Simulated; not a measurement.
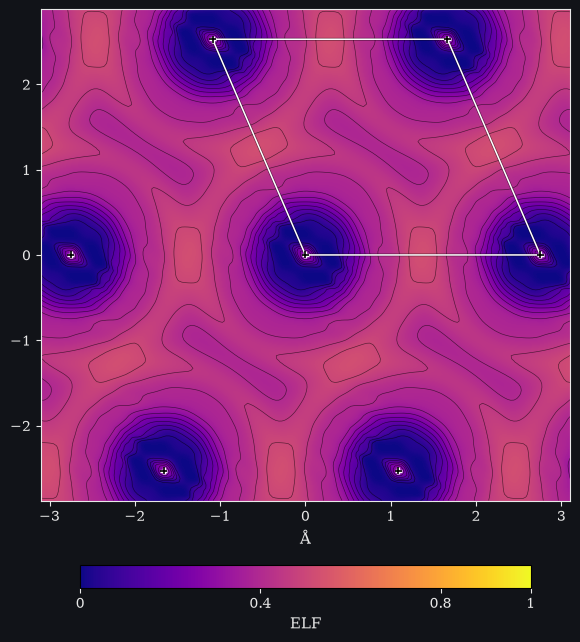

The ELF on a plane through atoms (crosses mark nuclei in the plane).

Computed with Kohn-Sham DFT of a periodic cell, PBEsol0, built-in PAW.

Candidates:
A. InP, a = 5.43 Å, b = 5.43 Å, c = 5.43 Å, α = 90.00°, β = 90.00°, γ = 90.00°. Space group Fm-3m; a cell that goes back to a database of computed crystals (as listed there, or changed since), not necessarily the ambient phase.
B. Ge, a = 2.75 Å, b = 2.75 Å, c = 5.21 Å, α = 90.00°, β = 90.00°, γ = 113.31°. Space group Cmmm; a cell that goes back to a database of computed crystals (as listed there, or changed since), not necessarily the ambient phase.

Q: Which candidate gave the map?

A: Candidate B: Ge on the (001) plane of the calculation cell, which holds Ge. Ge–Ge (2.75 Å): the ELF reaches about 0.50 near the midpoint.

Time and hardware: of two timed runs behind this (PBEsol0 cell relaxation), the shorter needed 73 s of wall time and the longer 2.3 min, on one NVIDIA H100 GPU, with 2 threads of AMD EPYC 7R13 (Zen 3). Shared hosts; development build.
